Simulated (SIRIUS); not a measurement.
# TaS$_{2}$: 7 runs along one coordinate

System: TaS$_{2}$ (P-3m1, 3 atoms in the cell).
Method: Kohn-Sham DFT of a periodic cell, PBEsol, dojo-sr-pbesol-0.4.1-standard, no spin polarisation (SIRIUS 7.12.0).

The 7 runs differ only in the geometry, by an even scaling of the cell at fixed fractional positions. The structure derives from an entry of the Crystallography Open Database.

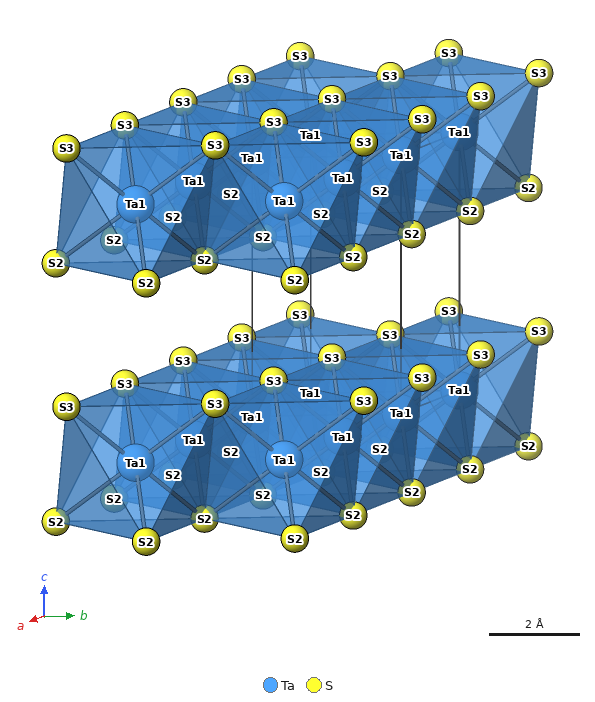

Figure 1. The structure of run 4 (polyhedral view of the cell of the calculation, repeated 3 × 1 × 1, seen slightly off an axis; polyhedra are completed across the faces of the cell; atoms are numbered from 1 in the order of the input). An atom can appear more than once, as a periodic image.

## Input of run 4
```
{
  "control": {
    "processing_unit": "cpu",
    "verbosity": 2,
    "num_bands_to_print": 20,
    "print_forces": true,
    "print_stress": true
  },
  "parameters": {
    "electronic_structure_method": "pseudopotential",
    "xc_functionals": ["XC_GGA_X_PBE_SOL", "XC_GGA_C_PBE_SOL"],
    "gk_cutoff": 7.7,
    "pw_cutoff": 15.4,
    "ngridk": [9, 9, 5],
    "shiftk": [0, 0, 0],
    "smearing": "fermi_dirac",
    "smearing_width": 0.0018374661,
    "num_bands": 20,
    "num_mag_dims": 0,
    "num_dft_iter": 100,
    "energy_tol": 1e-08,
    "density_tol": 1e-06
  },
  "iterative_solver": {
    "type": "davidson",
    "min_tolerance": 1e-10
  },
  "mixer": {
    "type": "anderson",
    "beta": 0.7,
    "max_history": 8
  },
  "settings": {
    "tol_ne": 1e-10,
    "pseudo_grid_cutoff": 6.5
  },
  "unit_cell": {
    "lattice_vectors": [
      [6.330582517496, 0.0, 0.0],
      [-3.165291258748, 5.482445280947, 0.0],
      [0.0, 0.0, 11.073795090307]
    ],
    "atom_coordinate_units": "lattice",
    "atom_types": ["Ta", "S"],
    "atom_files": {
      "Ta": "Ta.json",
      "S": "S.json"
    },
    "atoms": {
      "Ta": [
        [0.0, 0.0, 0.0]
      ],
      "S": [
        [0.6666666667, 0.3333333333, 0.75],
        [0.3333333333, 0.6666666667, 0.25]
      ]
    }
  }
}
```

Command:
```bash
upf_to_json Ta.upf
upf_to_json S.upf
OMP_NUM_THREADS=1 sirius.scf --input=sirius.json --output=out.json --task=0
```

Run 3 differs from it as follows:
```diff
-      [6.330582517496, 0.0, 0.0],
-      [-3.165291258748, 5.482445280947, 0.0],
-      [0.0, 0.0, 11.073795090307]
+      [6.288094106362, 0.0, 0.0],
+      [-3.144047053086, 5.445649237583, 0.0],
+      [0.0, 0.0, 10.999472078489]
```

## Results, with one run withheld

```tsv
run	volume per atom (Å³)	free energy per atom, from the lowest run given (meV)	pressure (GPa)
1	17.845	73.08	14.76
2	18.225	42.71	10.92
3	18.605	?	?
4	18.984	7.14	4.30
5	19.364	0.36	1.45
6	19.744	0.00	−1.12
7	20.123	5.44	−3.44
```

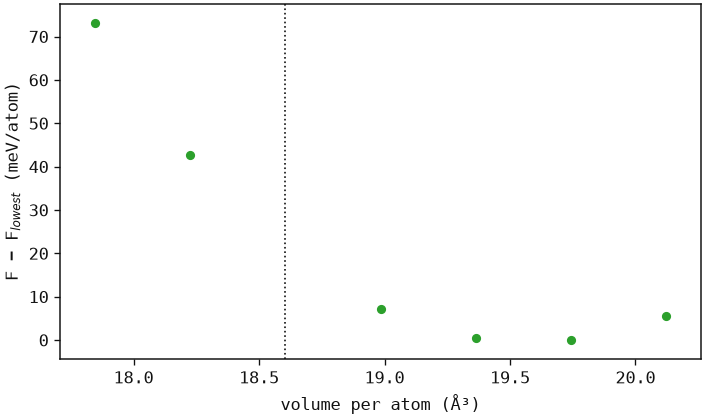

Figure 2. Free energy per atom of the runs given; the dotted line marks run 3.

What should run 3 give?

A cubic polynomial in V^(−2/3) (the Birch–Murnaghan form), fitted to the 6 runs given, misses them by at most 0.01 meV per atom. With x = V^(−2/3) − 0.14035 Å⁻², it reads F = 6.2435 + 5123.7 x + 9.6001e+05 x² + 2.359e+05 x³ (meV per atom). At run 3 it gives 20.99 meV per atom, and the run itself gives 21.00. The slope of the fit gives a pressure −dF/dV of 7.45 GPa there, and the run prints 7.44 GPa. The fit has its minimum at 19.575 Å³ per atom, where V d²F/dV² gives 132 GPa. Cell shape and fractional positions are held, so this is the stiffness under even scaling; the relaxed bulk modulus wasn't computed and can be far lower in a crystal of layers, chains or molecules like this one.

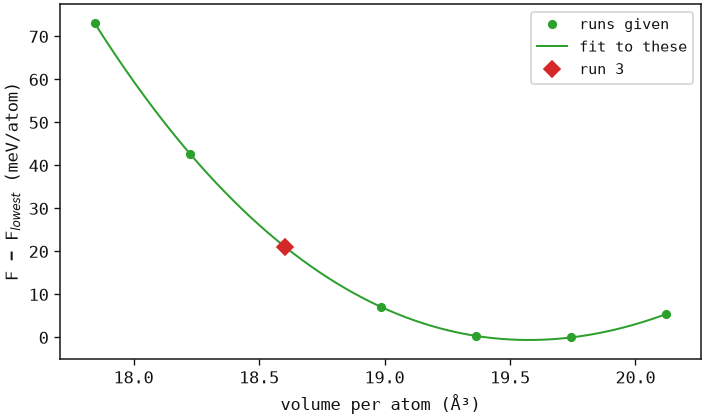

Figure 3. The fit and the withheld run.

## Some lines of the output (run 3)
```
[...]
[find] Free energy (E-TS)             :     -87.23259265 (Ha),    -174.46518530 (Ry)
[find] Efermi                         :       0.39787441
[find] Total energy                   :     -87.23204860 (Ha),    -174.46409720 (Ry)
[find] Free energy (E-TS)             :     -87.23259267 (Ha),    -174.46518533 (Ry)
[find] Efermi                         :       0.39787591
[find] Total energy                   :     -87.23204860 (Ha),    -174.46409721 (Ry)
[find] Free energy (E-TS)             :     -87.23259267 (Ha),    -174.46518535 (Ry)
[find] Efermi                         :       0.39787582
[find] Total energy                   :     -87.23204862 (Ha),    -174.46409723 (Ry)
[find] Efermi                         :       0.39787701
[find] Total energy                   :     -87.23204861 (Ha),    -174.46409722 (Ry)
[find] Free energy (E-TS)             :     -87.23259268 (Ha),    -174.46518535 (Ry)
[find] Efermi                         :       0.39787633
[find] Efermi                         :       0.39787669
```

Notes: Spin–orbit coupling is left out, which matters for Ta. The cell holds an odd number of electrons but the run has no spin polarisation.

Run times: 7 timed runs behind this (PBEsol single point; inputs of 3 atoms) took 88 s to 2 min of wall time each (median 1.7 min), on one thread of Intel Xeon Platinum 8259CL (Skylake/Cascade Lake). The hosts were shared with other jobs.
